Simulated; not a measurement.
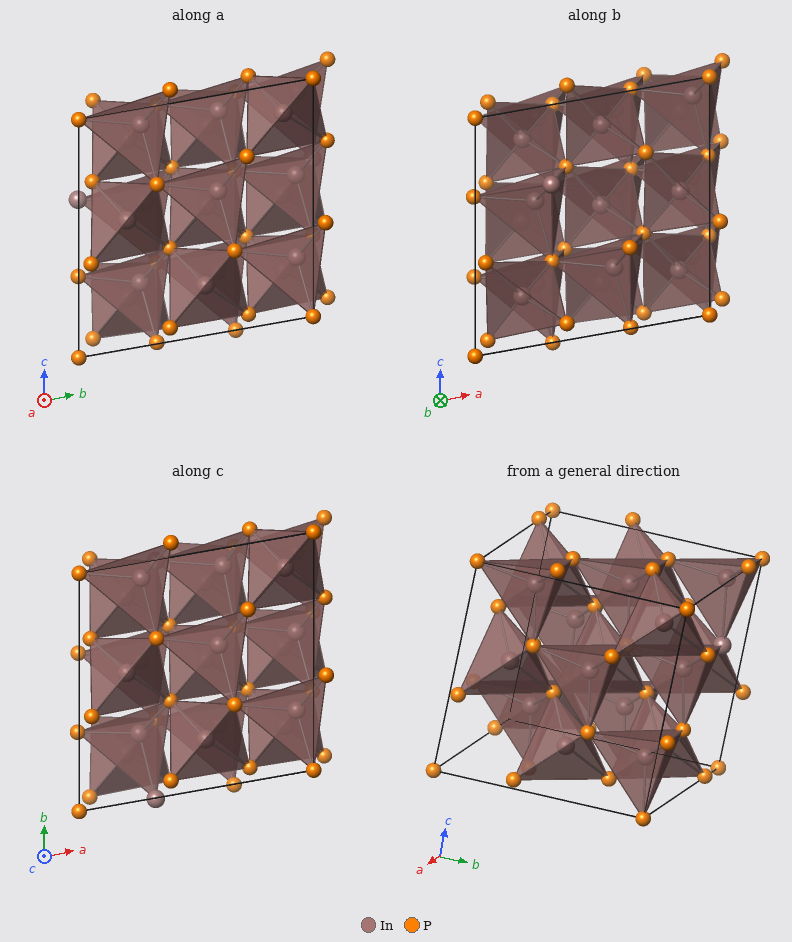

The crystal in a polyhedral representation, seen along the a axis, along the b axis, along the c axis and from a general direction. The wireframe shows the simulation cell. A few atoms beyond the faces are included.

Contacts drawn as bonds: In–In up to 3.01 Å, In–P up to 3.24 Å (cut-off distances).

The composition is In$_{19}$P$_{17}$.

> Give the coordination environment of P.

Four In in a tetrahedral arrangement.

> Describe the connectivity.

The bonds build a three-dimensional framework.

Its origin is a structure listed in the Materials Project, repeated into a supercell with a point defect put in. The atoms were relaxed in a fixed cell with DFT PBE, scalar-relativistic, plane waves, PAW.

Time and hardware: the PBE relaxation behind this (36 atoms in its input) took 15 min on 4 threads of Intel Xeon Platinum 8259CL (Skylake/Cascade Lake), with a peak memory of 3.6 GiB. The host was shared, so the time is rough. The program was a development build.
